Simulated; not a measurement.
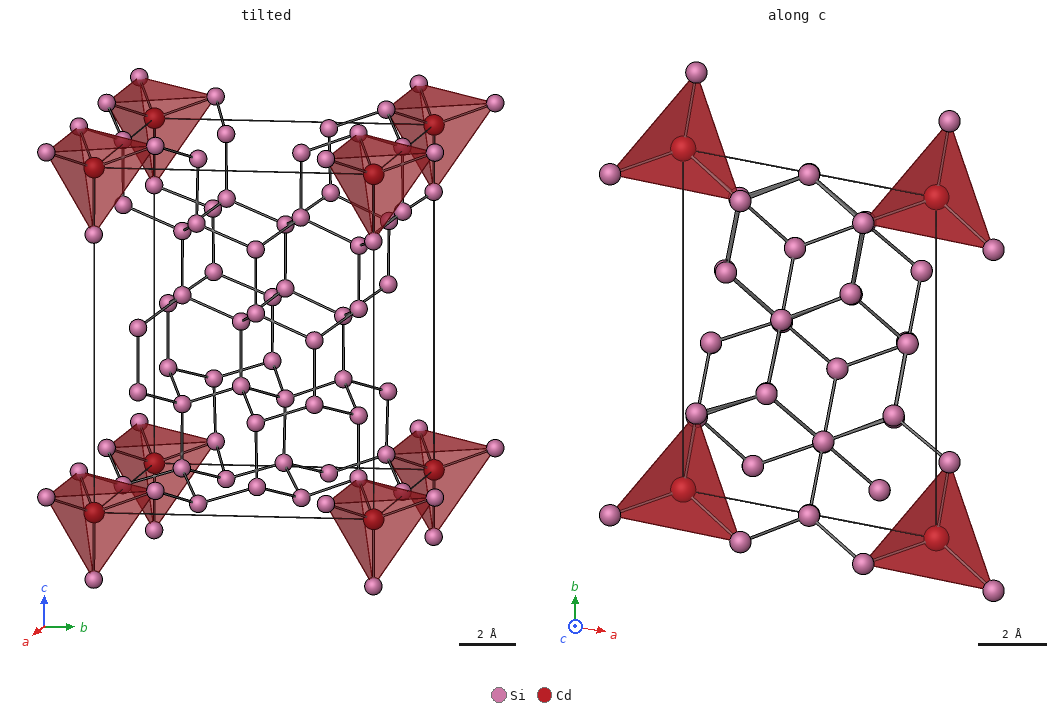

Polyhedral representation of a periodic structure, projected slightly off an axis and along the c axis. The outline marks the cell (the run's own, in a reduced setting). Some neighbours outside the box are added.

Lattice: a = 7.59 Å, b = 10.04 Å, c = 12.71 Å, α = 90.00°, β = 90.00°, γ = 100.89°.

Sticks mark Cd–Si up to 3.31 Å, Si–Si up to 2.58 Å (cut-off distances).

The composition is CdSi₄₇.

Describe the environment of the Cd atoms.

Answer. Four Si in a tetrahedral arrangement at about 2.5 Å.

What kind of network do the bonds form?

Answer. The bonds build a three-dimensional framework.

State the type of polyhedra and their mode of sharing.

Answer. The polyhedra are CdSi4 tetrahedra; they share no atoms with one another.

The initial geometry was a structure as deposited in the Crystallography Open Database, repeated into a supercell with a point defect put in. The atoms were relaxed in a fixed cell with DFT, PBE, plane-wave PAW, scalar-relativistic.

Run time: the run behind this (48 atoms in its input) took 8.4 min of wall time on one thread of Arm Neoverse V1. Launch command: `dft run input.yaml --threads 1 --pin off --max-ram 3072MiB --backend cpu --events-out ev --progress --plain --runs-dir out`. The host was shared with other jobs. The program was a development build.
